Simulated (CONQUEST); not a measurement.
## Molecular dynamics, with input and output: LaTe (part 1 of 3)

The run: molecular dynamics of LaTe (4 atoms in the cell). Method and program: Kohn-Sham DFT of a periodic cell, LDA, PseudoDojo NC PBEsol, no spin polarisation (CONQUEST 1.3).

The structure derives from an entry of the Crystallography Open Database. It belongs to a series of runs on one base structure; here: atoms moved at random by about 0.05 A.

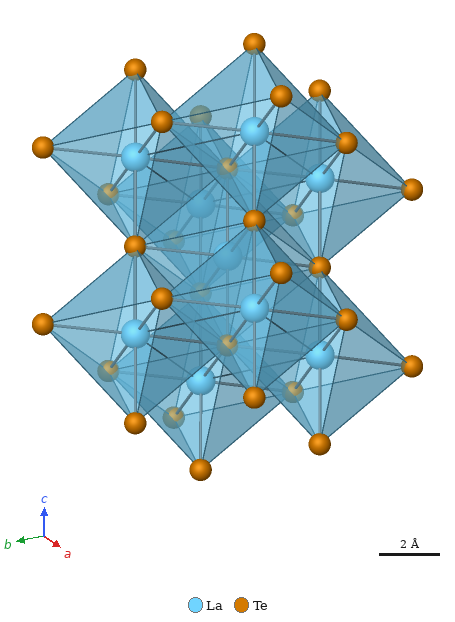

**Figure 1.** The starting structure (polyhedral view of the cell of the calculation, seen at an oblique angle; polyhedra are completed across the faces of the cell).

## Input
```
IO.Title LaTe
IO.Coordinates coords.dat
IO.FractionalAtomicCoords T
IO.Iprint 2
IO.Iprint_init 1
General.NumberOfSpecies 2
General.PseudopotentialType hamann
General.FunctionalType 3
General.DifferentFunctional T
AtomMove.TypeOfRun md
Grid.GridCutoff 80
DM.SolutionMethod diagon
Diag.MPMesh T
Diag.GammaCentred T
Diag.MPMeshX 4
Diag.MPMeshY 4
Diag.MPMeshZ 3
Diag.kT 0.00367493
minE.SCTolerance 1e-5
Diag.SmearingType 1
Diag.MPOrder 1
SC.MaxIters 100
IO.AtomChargeOutput T
AtomMove.NumSteps 10
AtomMove.WriteExtXYZ T
AtomMove.OutputFreq 1
AtomMove.WriteXSF F
AtomMove.IonTemperature 600
AtomMove.Timestep 1
MD.Ensemble nvt
General.RNGSeed 483
MD.Thermostat nhc
MD.tauT 20
%block ChemicalSpeciesLabel
1 138.910 La
2 127.600 Te
%endblock
```

Run as:
```bash
Conquest
```

## Log
```
Simulation cell dimensions:     8.6000 a0 x     8.6000 a0 x    12.1623 a0

      Atomic coordinates (a0)
         Atom         X         Y         Z  Species
            1    0.0346    8.5331    0.0117        1
            2    4.3346    4.2331    6.0929        1
            3    0.0280    8.5425    6.0384        2
            4    4.3281    4.2425   12.1196        2

         Monkhorst-Pack mesh:   4 x   4 x   3 gamma-centred
        This calculation includes non-local pseudopotentials,
         with a maximum core radius of      7.86147460

    Job title: LaTe
    Job to be run: NVT MD run for    10 steps
      Initial ion temperature:   600.000K

    Ground state search:
      Support functions represented with PAO basis
      1:1 PAO to SF mapping
      Non-spin-polarised electrons
      Solving for the K matrix using diagonalisation
      Using order  1 Methfessel-Paxton smearing

    Integration grid size:     36 x   36 x   60

    Integration grid spacing:  0.239 a0 x 0.239 a0 x 0.203 a0

    Number of species:  2
    --------------------------------------------------------
    |   #  mass (au)  Charge (e)  SF Rad (a0)  NSF  Label  |
    --------------------------------------------------------
    |   1    138.910      11.000        8.122   16  La     |
    |   2    127.600      16.000        7.167   13  Te     |
    --------------------------------------------------------
          SCF tolerance:                 0.00001000
          SCF iterations:               100

    The functional used will be LSDA PW92

           radial cut-off to be used is taken to be max PAO cut-off radius for this species:    7.861475

           greatest ang. mom. for making density from PAOs:  2

           radial cut-off to be used is taken to be max PAO cut-off radius for this species:    6.869827

           greatest ang. mom. for making density from PAOs:  2
    Minimum blocs/proc is     1215. Maximum blocs/proc is     1215
    set_atom_dens: In set_atomic_density, electrons :      54.000000000000
 matrix_size & matrix_size_padH =           58          58

    Screened ion int: energy:    -205.634224031876 Ha

    md_run: starting MD run with     10 steps
    init_md: MD ensemble is nvt
    init_vel: initial kinetic energy is     600.000 K
    init_thermo: starting
    init_nhc: Parameters:
       Number of NHC thermostats n_nhc =          5
       NHC velocity drag factor t_drag =      1.00000000
       Multiple time step order  n_mts =          1
       Yoshida-Suzuki order      n_ys  =          1
      YS time steps:          1.00
      ion  NHC masses:    0.231019    0.019252    0.019252    0.019252    0.019252
    init_thermo: Thermostat type: nhc
    init_thermo: Extended system: T
    init_thermo:Target temperature        T_ext =     600.00
    init_thermo:Coupling time period      tau_T =      20.00
    init_baro:Barostat type:   none
    init_baro:Extended system: T
      PulayMixSC: Starting Pulay mixing, A_up =  0.500 A_dn =  0.500
      PulayMixSC: Spin non-polarised calculation.
          Harris-Foulkes Energy            :      -279.546636987466400 Ha
          Free Energy (E-TS)               :      -279.546982458615560 Ha
      PulayMixSC: Pulay iteration     1 residual:              0.64753E-03
          Harris-Foulkes Energy            :      -279.544075186075247 Ha
          Free Energy (E-TS)               :      -279.544369847417556 Ha
      PulayMixSC: Pulay iteration     2 residual:              0.27241E-03
          Harris-Foulkes Energy            :      -279.543911154301782 Ha
          Free Energy (E-TS)               :      -279.544207132905683 Ha
      PulayMixSC: Pulay iteration     3 residual:              0.98250E-04
          Harris-Foulkes Energy            :      -279.543897121080590 Ha
          Free Energy (E-TS)               :      -279.544190336677786 Ha
      PulayMixSC: Pulay iteration     4 residual:              0.66155E-05
      PulayMixSC: Reached SCF tolerance of  0.66155E-05 after      4 iterations
      | Number of electrons      =        54.000101
      | GS Energy with kT -> 0   =      -279.544092598145369 Ha
      | Free Energy as E-TS      =      -279.544190336677786 Ha
      |* Harris-Foulkes energy   =      -279.543897121080590 Ha
      |* DFT total energy        =      -279.543896383496531 Ha

      force: Maximum force :        0.00393598(Ha/a0) on atom         1 in z direction
      force: Force Residual:        0.00381581 Ha/a0
      force: Total stress:          1.03046509     0.96107198     0.71036848 GPa
      force: Average pressure:     -0.90063519 GPa

      get_E_and_F: Change in energy during last step of electronic optimisation:  0.14033E-04

    MD step:      0 KE:         0.01140035 Ha IntEnergy:        -279.54389712 Ha TotalEnergy:        -279.53249677 Ha
    Ionic temperature       :    600.00000000 K
    write_md_data: starting

    md_run: iteration     1
    integrate_pt: first call
    update_pos_and_box: starting

    Screened ion int: energy:    -205.634347655335 Ha

      PulayMixSC: Starting Pulay mixing, A_up =  0.500 A_dn =  0.500
      PulayMixSC: Spin non-polarised calculation.
          Harris-Foulkes Energy            :      -279.543927907361990 Ha
          Free Energy (E-TS)               :      -279.544221983673594 Ha
      PulayMixSC: Pulay iteration     1 residual:              0.40361E-05
      PulayMixSC: reached SCF residual of  0.40361E-05 after      1 iterations
      | Number of electrons      =        54.000000
      | GS Energy with kT -> 0   =      -279.544123958236412 Ha
      | Free Energy as E-TS      =      -279.544221983673594 Ha
      |* Harris-Foulkes energy   =      -279.543927907361990 Ha
      |* DFT total energy        =      -279.543927285929385 Ha

      force: Maximum force :        0.00438916(Ha/a0) on atom         2 in z direction
      force: Force Residual:        0.00389626 Ha/a0
      force: Total stress:          1.19058833     1.12207456     0.94737078 GPa
      force: Average pressure:     -1.08667789 GPa

      get_E_and_F: Change in energy during last step of electronic optimisation: -0.27954E+03
    integrate_pt: second call

    MD step:      1 KE:         0.01004903 Ha IntEnergy:        -279.54392791 Ha TotalEnergy:        -279.53387888 Ha
    Ionic temperature       :    528.87993502 K
    Maximum force:               0.00438916 Ha/a0
    Force Residual:              0.00389626 Ha/a0
    Energy change:              -0.00003079 Ha
    Conserved quantity H'   :   -279.53134546 Ha
    Components of conserved quantity
    Kinetic energy          :      0.01004903 Ha
    Potential energy        :   -279.54392791 Ha
    Nose-Hoover energy      :      0.00510022 Ha

      Simulation cell dimensions:     8.6000 a0 x     8.6000 a0 x    12.1623 a0

      Atomic coordinates (a0)
         Atom         X         Y         Z  Species
            1    0.0387    8.5298    0.0085        1
            2    4.3323    4.2345    6.0916        1
            3    0.0214    8.5448    6.0382        2
            4    4.3327    4.2422   12.1246        2
    get_T_and_KE: KE:     0.008866 Ha
    get_T_and_KE: T:    466.640560 K
    get_P_and_stress:  P:    -0.893347 GPa
    get_P_and_stress: PV:     0.000000 Ha
    write_md_data: starting

    md_run: iteration     2
    integrate_pt: first call
    update_pos_and_box: starting

    Screened ion int: energy:    -205.634445949343 Ha

      PulayMixSC: Starting Pulay mixing, A_up =  0.500 A_dn =  0.500
      PulayMixSC: Spin non-polarised calculation.
          Harris-Foulkes Energy            :      -279.543950951118120 Ha
          Free Energy (E-TS)               :      -279.544245025396265 Ha
      PulayMixSC: Pulay iteration     1 residual:              0.31433E-05
      PulayMixSC: reached SCF residual of  0.31433E-05 after      1 iterations
      | Number of electrons      =        54.000000
      | GS Energy with kT -> 0   =      -279.544147000636883 Ha
      | Free Energy as E-TS      =      -279.544245025396265 Ha
      |* Harris-Foulkes energy   =      -279.543950951118120 Ha
      |* DFT total energy        =      -279.543950803870189 Ha

      force: Maximum force :        0.00446728(Ha/a0) on atom         1 in z direction
      force: Force Residual:        0.00339213 Ha/a0
      force: Total stress:          1.14319116     1.07109417     0.87474723 GPa
      force: Average pressure:     -1.02967752 GPa

      get_E_and_F: Change in energy during last step of electronic optimisation: -0.27954E+03
    integrate_pt: second call

    MD step:      2 KE:         0.00793711 Ha IntEnergy:        -279.54395095 Ha TotalEnergy:        -279.53601384 Ha
    Ionic temperature       :    417.72979888 K
    Maximum force:               0.00446728 Ha/a0
    Force Residual:              0.00339213 Ha/a0
    Energy change:              -0.00002304 Ha
    Conserved quantity H'   :   -279.53091362 Ha
    Components of conserved quantity
    Kinetic energy          :      0.00793711 Ha
    Potential energy        :   -279.54395095 Ha
    Nose-Hoover energy      :      0.00684956 Ha

      Simulation cell dimensions:     8.6000 a0 x     8.6000 a0 x    12.1623 a0

      Atomic coordinates (a0)
         Atom         X         Y         Z  Species
            1    0.0423    8.5269    0.0056        1
            2    4.3303    4.2357    6.0905        1
            3    0.0155    8.5469    6.0381        2
            4    4.3368    4.2420   12.1291        2
    get_T_and_KE: KE:     0.007190 Ha
    get_T_and_KE: T:    378.416504 K
    get_P_and_stress:  P:    -0.872898 GPa
    get_P_and_stress: PV:     0.000000 Ha
    write_md_data: starting

    md_run: iteration     3
    integrate_pt: first call
    update_pos_and_box: starting

    Screened ion int: energy:    -205.634526219738 Ha

      PulayMixSC: Starting Pulay mixing, A_up =  0.500 A_dn =  0.500
      PulayMixSC: Spin non-polarised calculation.
          Harris-Foulkes Energy            :      -279.543967194549623 Ha
          Free Energy (E-TS)               :      -279.544261479694512 Ha
      PulayMixSC: Pulay iteration     1 residual:              0.38528E-05
      PulayMixSC: reached SCF residual of  0.38528E-05 after      1 iterations
      | Number of electrons      =        54.000000
      | GS Energy with kT -> 0   =      -279.544163384646197 Ha
      | Free Energy as E-TS      =      -279.544261479694512 Ha
      |* Harris-Foulkes energy   =      -279.543967194549623 Ha
      |* DFT total energy        =      -279.543966295558675 Ha

      force: Maximum force :        0.00442534(Ha/a0) on atom         2 in z direction
      force: Force Residual:        0.00332532 Ha/a0
      force: Total stress:          1.15186014     1.07768794     0.89297570 GPa
      force: Average pressure:     -1.04084126 GPa

      get_E_and_F: Change in energy during last step of electronic optimisation: -0.27954E+03
    integrate_pt: second call

    MD step:      3 KE:         0.00664507 Ha IntEnergy:        -279.54396719 Ha TotalEnergy:        -279.53732212 Ha
    Ionic temperature       :    349.72963750 K
    Maximum force:               0.00442534 Ha/a0
    Force Residual:              0.00332532 Ha/a0
    Energy change:              -0.00001624 Ha
    Conserved quantity H'   :   -279.53047256 Ha
    Components of conserved quantity
    Kinetic energy          :      0.00664507 Ha
    Potential energy        :   -279.54396719 Ha
    Nose-Hoover energy      :      0.00789763 Ha

      Simulation cell dimensions:     8.6000 a0 x     8.6000 a0 x    12.1623 a0

      Atomic coordinates (a0)
         Atom         X         Y         Z  Species
            1    0.0456    8.5243    0.0030        1
            2    4.3285    4.2368    6.0895        1
            3    0.0101    8.5488    6.0380        2
            4    4.3406    4.2418   12.1332        2
    get_T_and_KE: KE:     0.006231 Ha
    get_T_and_KE: T:    327.958894 K
    get_P_and_stress:  P:    -0.904967 GPa
    get_P_and_stress: PV:     0.000000 Ha
    write_md_data: starting

    md_run: iteration     4
    integrate_pt: first call
    update_pos_and_box: starting

    Screened ion int: energy:    -205.634593583370 Ha

      PulayMixSC: Starting Pulay mixing, A_up =  0.500 A_dn =  0.500
      PulayMixSC: Spin non-polarised calculation.
          Harris-Foulkes Energy            :      -279.543979523506096 Ha
          Free Energy (E-TS)               :      -279.544273883343635 Ha
      PulayMixSC: Pulay iteration     1 residual:              0.53150E-05
      PulayMixSC: reached SCF residual of  0.53150E-05 after      1 iterations
      | Number of electrons      =        54.000000
      | GS Energy with kT -> 0   =      -279.544175763397789 Ha
      | Free Energy as E-TS      =      -279.544273883343635 Ha
      |* Harris-Foulkes energy   =      -279.543979523506096 Ha
      |* DFT total energy        =      -279.543978089566053 Ha

      force: Maximum force :        0.00520209(Ha/a0) on atom         1 in z direction
      force: Force Residual:        0.00347195 Ha/a0
      force: Total stress:          1.14920261     1.07621304     0.87052428 GPa
      force: Average pressure:     -1.03197998 GPa

      get_E_and_F: Change in energy during last step of electronic optimisation: -0.27954E+03
    integrate_pt: second call

    MD step:      4 KE:         0.00595570 Ha IntEnergy:        -279.54397952 Ha TotalEnergy:        -279.53802383 Ha
    Ionic temperature       :    313.44799057 K
    Maximum force:               0.00520209 Ha/a0
    Force Residual:              0.00347195 Ha/a0
    Energy change:              -0.00001233 Ha
    Conserved quantity H'   :   -279.53012619 Ha
    Components of conserved quantity
    Kinetic energy          :      0.00595570 Ha
    Potential energy        :   -279.54397952 Ha
    Nose-Hoover energy      :      0.00845102 Ha

      Simulation cell dimensions:     8.6000 a0 x     8.6000 a0 x    12.1623 a0

      Atomic coordinates (a0)
         Atom         X         Y         Z  Species
            1    0.0487    8.5218    0.0004        1
            2    4.3268    4.2379    6.0885        1
            3    0.0050    8.5506    6.0379        2
            4    4.3442    4.2416   12.1372        2
    get_T_and_KE: KE:     0.005767 Ha
    get_T_and_KE: T:    303.506998 K
    get_P_and_stress:  P:    -0.906236 GPa
    get_P_and_stress: PV:     0.000000 Ha
    write_md_data: starting

    md_run: iteration     5
    integrate_pt: first call
    update_pos_and_box: starting

    Screened ion int: energy:    -205.634651262577 Ha

      PulayMixSC: Starting Pulay mixing, A_up =  0.500 A_dn =  0.500
      PulayMixSC: Spin non-polarised calculation.
          Harris-Foulkes Energy            :      -279.543990135104309 Ha
          Free Energy (E-TS)               :      -279.544284616460857 Ha
      PulayMixSC: Pulay iteration     1 residual:              0.14690E-04
          Harris-Foulkes Energy            :      -279.543995141785501 Ha
          Free Energy (E-TS)               :      -279.544289604482060 Ha
      PulayMixSC: Pulay iteration     2 residual:              0.23782E-04
          Harris-Foulkes Energy            :      -279.543986481040861 Ha
          Free Energy (E-TS)               :      -279.544280953068721 Ha
      PulayMixSC: Pulay iteration     3 residual:              0.15993E-05
      PulayMixSC: Reached SCF tolerance of  0.15993E-05 after      3 iterations
      | Number of electrons      =        54.000063
      | GS Energy with kT -> 0   =      -279.544182795726101 Ha
      | Free Energy as E-TS      =      -279.544280953068721 Ha
      |* Harris-Foulkes energy   =      -279.543986481040861 Ha
      |* DFT total energy        =      -279.543986337881620 Ha

      force: Maximum force :        0.00323030(Ha/a0) on atom         1 in z direction
      force: Force Residual:        0.00279288 Ha/a0
      force: Total stress:          1.14921583     1.07707575     0.86845584 GPa
      force: Average pressure:     -1.03158247 GPa

      get_E_and_F: Change in energy during last step of electronic optimisation:  0.86607E-05
    integrate_pt: second call

    MD step:      5 KE:         0.00567390 Ha IntEnergy:        -279.54398648 Ha TotalEnergy:        -279.53831258 Ha
    Ionic temperature       :    298.61695927 K
    Maximum force:               0.00323030 Ha/a0
    Force Residual:              0.00279288 Ha/a0
    Energy change:              -0.00000696 Ha
    Conserved quantity H'   :   -279.52986156 Ha
    Components of conserved quantity
    Kinetic energy          :      0.00567390 Ha
    Potential energy        :   -279.54398648 Ha
    Nose-Hoover energy      :      0.00870483 Ha

      Simulation cell dimensions:     8.6000 a0 x     8.6000 a0 x    12.1623 a0

      Atomic coordinates (a0)
         Atom         X         Y         Z  Species
            1    0.0518    8.5193   12.1602        1
            2    4.3251    4.2389    6.0875        1
            3    0.0001    8.5523    6.0379        2
            4    4.3477    4.2413   12.1410        2
    get_T_and_KE: KE:     0.005648 Ha
    get_T_and_KE: T:    297.236452 K
    get_P_and_stress:  P:    -0.908436 GPa
    get_P_and_stress: PV:     0.000000 Ha
    write_md_data: starting

    md_run: iteration     6
    integrate_pt: first call
    update_pos_and_box: starting

    Screened ion int: energy:    -205.634700877517 Ha

      PulayMixSC: Starting Pulay mixing, A_up =  0.500 A_dn =  0.500
      PulayMixSC: Spin non-polarised calculation.
          Harris-Foulkes Energy            :      -279.543989817731472 Ha
          Free Energy (E-TS)               :      -279.544284344590210 Ha
      PulayMixSC: Pulay iteration     1 residual:              0.59121E-05
      PulayMixSC: reached SCF residual of  0.59121E-05 after      1 iterations
      | Number of electrons      =        54.000000
      | GS Energy with kT -> 0   =      -279.544186168970668 Ha
      | Free Energy as E-TS      =      -279.544284344590210 Ha
      |* Harris-Foulkes energy   =      -279.543989817731472 Ha
      |* DFT total energy        =      -279.543987037428622 Ha

      force: Maximum force :        0.00287729(Ha/a0) on atom         2 in z direction
      force: Force Residual:        0.00274469 Ha/a0
      force: Total stress:          1.13525715     1.06126516     0.86321821 GPa
      force: Average pressure:     -1.01991351 GPa

      get_E_and_F: Change in energy during last step of electronic optimisation: -0.27954E+03
    integrate_pt: second call

    MD step:      6 KE:         0.00569707 Ha IntEnergy:        -279.54398982 Ha TotalEnergy:        -279.53829275 Ha
    Ionic temperature       :    299.83652244 K
    Maximum force:               0.00287729 Ha/a0
    Force Residual:              0.00274469 Ha/a0
    Energy change:              -0.00000334 Ha
    Conserved quantity H'   :   -279.52958791 Ha
    Components of conserved quantity
    Kinetic energy          :      0.00569707 Ha
    Potential energy        :   -279.54398982 Ha
    Nose-Hoover energy      :      0.00882995 Ha

      Simulation cell dimensions:     8.6000 a0 x     8.6000 a0 x    12.1623 a0
```
